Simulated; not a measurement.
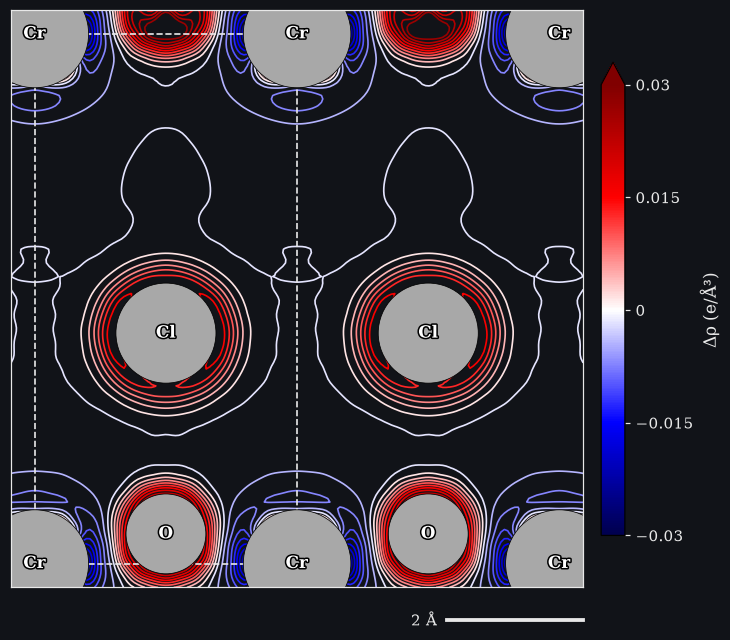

CrClO. Difference of the valence pseudo-densities of two functionals at the same geometry, on the (100) plane of the calculation cell: PBE less LDA.

Both computed with an electronic-structure code (plane waves, PAW), on the same k-point mesh. Grey discs cover the atomic cores.

```cif
data_structure
_symmetry_space_group_name_H-M 'P 1'
_symmetry_Int_Tables_number 1
_cell_length_a 3.1897
_cell_length_b 3.8579
_cell_length_c 7.7899
_cell_angle_alpha 90.000
_cell_angle_beta 90.000
_cell_angle_gamma 90.000
_cell_volume 95.86
loop_
_atom_site_label
_atom_site_type_symbol
_atom_site_fract_x
_atom_site_fract_y
_atom_site_fract_z
_atom_site_occupancy
Cr1 Cr 0.00000 0.00000 0.10916 1
Cr2 Cr 0.50000 0.50000 0.89084 1
Cl1 Cl 0.00000 0.50000 0.67401 1
Cl2 Cl 0.50000 0.00000 0.32599 1
O1 O 0.50000 0.00000 0.94694 1
O2 O 0.00000 0.50000 0.05306 1
```

> What does the difference map show?

Against LDA, PBE gives less density around Cr (−0.007 e/Å³ on average at 1.0 Å from the nucleus), more density around Cl (+0.013 e/Å³ on average at 0.9 Å from the nucleus), more density around O (+0.010 e/Å³ on average at 0.7 Å from the nucleus) and a change of −0.010 e/Å³ at the midpoint of Cr–O.

Time and hardware: of two timed runs behind this (inputs of 6 atoms), the shorter took 2.5 min of wall time and the longer 2.7 min, on 2 threads of Arm Neoverse N1. Of these: LDA single point, 2.7 min. The hosts were shared with other jobs. The program was a development build.
